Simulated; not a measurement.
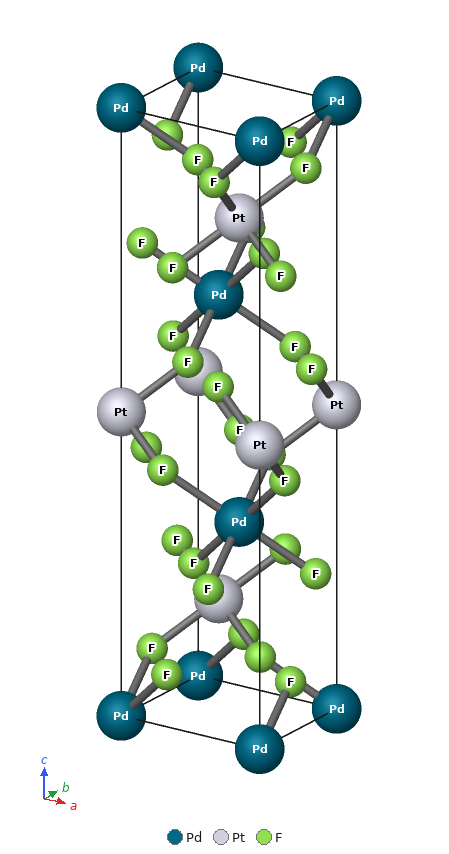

Figure: ball-and-stick view slightly off an axis. The conventional unit cell is drawn as a box.

Pairs joined by sticks: F–Pd up to 2.55 Å, F–Pt up to 2.45 Å (cut-off distances).

The composition is PdPtF$_{6}$.

Describe the environment of the F atoms.

Answer. One Pt and one Pd in a bent arrangement.

What are the neighbours of Pd?

Answer. Each Pd has six F in an octahedral arrangement.

Describe the bonded network.

Answer. The bonds build a three-dimensional framework.

Note that this is a structure as deposited in the Crystallography Open Database, scaled to 103.9 % of the listed volume, and that it hasn't been relaxed. It went into a calculation with the program.

Cost: the run behind this (8 atoms in its input) took 76 s on one thread (processor not recorded). The program was a development build.
